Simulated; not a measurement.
YRh: several calculations on one system

Part 1: Vibrations

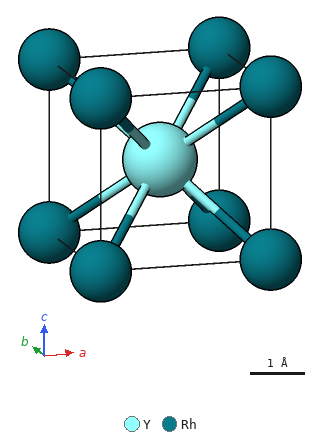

Lattice vibrations of solid YRh relaxed at 5 GPa, space group Pm-3m (No. 221), at the zone centre. A ball-and-stick model of the cell of the calculation, seen slightly off an axis.

Method: DFT PBEsol, scalar-relativistic, plane waves, PAW. (plane-wave cutoff 420 eV; k-point mesh 12 × 12 × 12; occupations fermi dirac; smearing width 0.15 eV; target pressure 5 GPa; no spin polarisation)

The frequencies depend somewhat on the k-mesh and the smearing.

> Which optical modes does it have, at what frequencies, and is it stable there?

The calculation's cell holds 2 atoms, so there are 3 optical modes, in 1 level. The optical modes span T₁u. No level is unstable.

| level | symmetry | frequency (cm⁻¹) | activity |
| --- | --- | --- | --- |
| 1 | T₁u | 157 | infrared-active |

In this calculation the crystal has no gap, so free carriers would screen its infrared response.

The modes drawn as arrows (one member of each degenerate set):

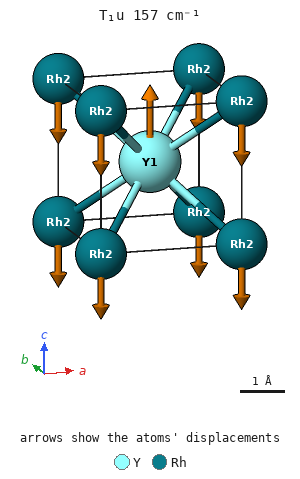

Part 2: One mode

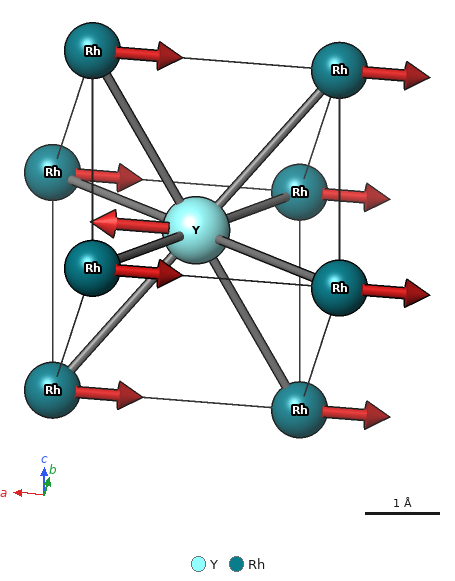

One vibrational mode of solid YRh at the zone centre. The red arrows are the displacements of the atoms (eigenvector over the root of the mass), of arbitrary overall length and sign. A ball-and-stick model of the cell of the calculation, seen from a free direction.

Computed with DFT PBEsol, scalar-relativistic, plane waves, PAW.

Input file:
```yaml
crystal:
  lattice:
    - [3.3844619968, 0.0, 0.0]
    - [0.0, 3.3844619968, 0.0]
    - [0.0, 0.0, 3.3844619968]
  atoms:
    - { symbol: "Y", position: [0.5, 0.5, 0.5] }
    - { symbol: Rh, position: [0.0, 0.0, 0.0] }
basis:
  ecutwfc: 420
kpoints:
  mp_grid: { grid: [12, 12, 12] }
hamiltonian:
  xc: pbesol
scf:
  occupations: { method: fermi_dirac, width: 0.15 }
output:
  eigenvalues: true
phonons:
  method: dfpt
  eigenvectors: true
```

Command:
```bash
dft run input.yaml --threads 1 --pin off --max-ram 3072MiB --backend cpu --events-out ev --progress --plain --runs-dir out
```

The frequencies depend somewhat on the k-mesh and the smearing.

**Give the symmetry, activity and frequency of this mode.**

This is the T₁u mode (triply degenerate; one member of the set is drawn) at 145 cm⁻¹, the only optical level, infrared-active by symmetry. The Y sublattice moves against the Rh sublattice, along a; the kinetic energy is shared as Y 54 %, Rh 46 %. In this calculation the crystal has no gap, so free carriers would screen its infrared response.

Part 3: One mode

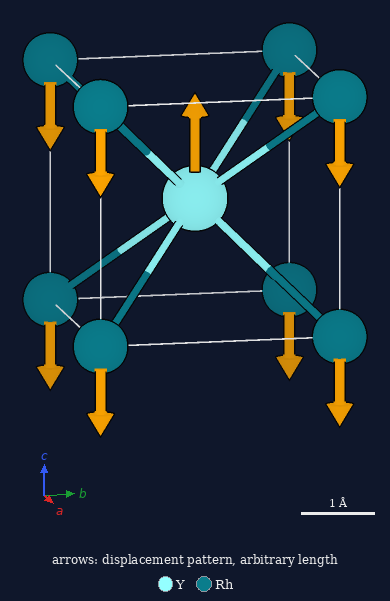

One vibrational mode of a crystal of YRh at 0.98 times its rest volume at the zone centre. Displacements are drawn as orange arrows; their common scale and sign are arbitrary. The picture is a ball-and-stick view of the cell of the calculation, seen slightly off an axis.

Level of theory: DFT PBEsol, scalar-relativistic, plane waves, PAW.

Input
```yaml
crystal:
  lattice:
    - [3.3617468023, 0.0, 0.0]
    - [0.0, 3.3617468023, 0.0]
    - [0.0, 0.0, 3.3617468023]
  atoms:
    - { symbol: "Y", position: [0.5, 0.5, 0.5] }
    - { symbol: Rh, position: [0.0, 0.0, 0.0] }
basis:
  ecutwfc: 420
kpoints:
  mp_grid: { grid: [12, 12, 12] }
hamiltonian:
  xc: pbesol
scf:
  occupations: { method: fermi_dirac, width: 0.15 }
output:
  eigenvalues: true
phonons:
  method: dfpt
  eigenvectors: true
```

Launched with:
```bash
dft run input.yaml --threads 1 --pin off --max-ram 3072MiB --backend cpu --events-out ev --progress --plain --runs-dir out
```

The frequencies depend somewhat on the k-mesh and the smearing.

**What mode is this, and where does it lie in the spectrum?**

This is the T₁u mode (triply degenerate; one member of the set is drawn) at 18.8 meV, the only optical level, infrared-active by symmetry. The Y sublattice moves against the Rh sublattice, along c; the kinetic energy is shared as Y 54 %, Rh 46 %. In this calculation the crystal has no gap, so free carriers would screen its infrared response.

Part 4: Softest mode

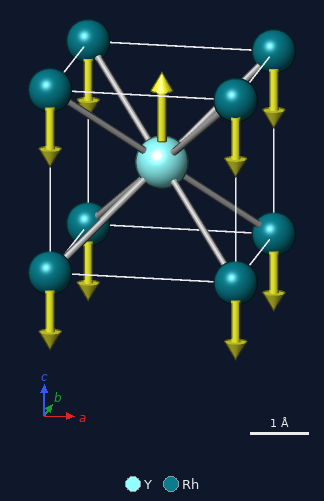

The lowest optical mode of crystalline YRh relaxed at 15 GPa, space group Pm-3m (No. 221), at the zone centre. The yellow arrows are the displacements of the atoms (eigenvector over the root of the mass), of arbitrary overall length and sign. The picture is a ball-and-stick view of the cell of the calculation, seen slightly off an axis.

The calculation used DFT PBEsol, scalar-relativistic, plane waves, PAW. (plane-wave cutoff 420 eV; k-point mesh 12 × 12 × 12; occupations fermi dirac; smearing width 0.15 eV; target pressure 15 GPa; no spin polarisation)

The frequencies depend somewhat on the k-mesh and the smearing.

> Is this crystal at a minimum with respect to the drawn distortion?

Yes: this softest mode has a real frequency, and so have all others here. That speaks for this wave vector alone: the rest of the zone isn't judged here. This is the T₁u mode (triply degenerate; one member of the set is drawn) at 21.9 meV, the only optical level, infrared-active by symmetry. The Y sublattice moves against the Rh sublattice, along c; the kinetic energy is shared as Y 54 %, Rh 46 %. In this calculation the crystal has no gap, so free carriers would screen its infrared response.

Part 5: Softest mode

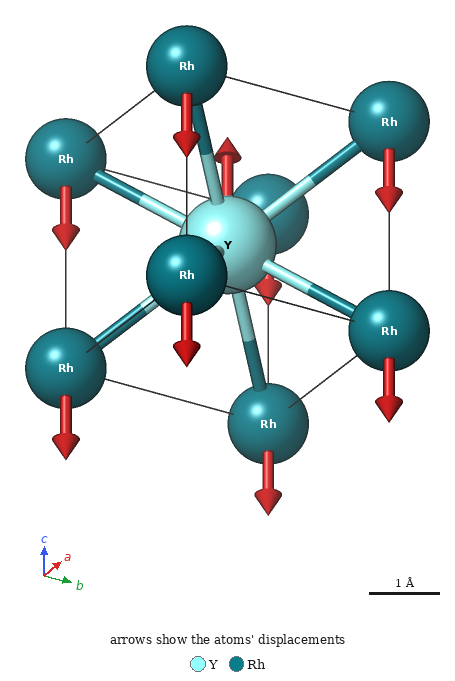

The lowest optical mode of solid YRh at 1.02 times its rest volume, space group Pm-3m (No. 221), at the zone centre. Displacements are drawn as red arrows; their common scale and sign are arbitrary. The picture is a ball-and-stick view of the cell of the calculation, seen from a free direction.

Method: DFT PBEsol, scalar-relativistic, plane waves, PAW. (plane-wave cutoff 420 eV; k-point mesh 12 × 12 × 12; occupations fermi dirac; smearing width 0.15 eV; no spin polarisation)

The frequencies depend somewhat on the k-mesh and the smearing.

Is the structure stable against all modes at this point?

Yes: this softest mode has a real frequency, and so have all others here. That speaks for this wave vector alone: the rest of the zone isn't judged here. This is the T₁u mode (triply degenerate; one member of the set is drawn) at 139 cm⁻¹, the only optical level, infrared-active by symmetry. The Y sublattice moves against the Rh sublattice, along c; the kinetic energy is shared as Y 54 %, Rh 46 %. In this calculation the crystal has no gap, so free carriers would screen its infrared response.

Time and hardware: 5 timed runs behind this (PBEsol phonon) took 28 to 31 s of wall time each (median 30 s), on one thread of Arm Neoverse V2. The hosts were shared, and the program was a development build.
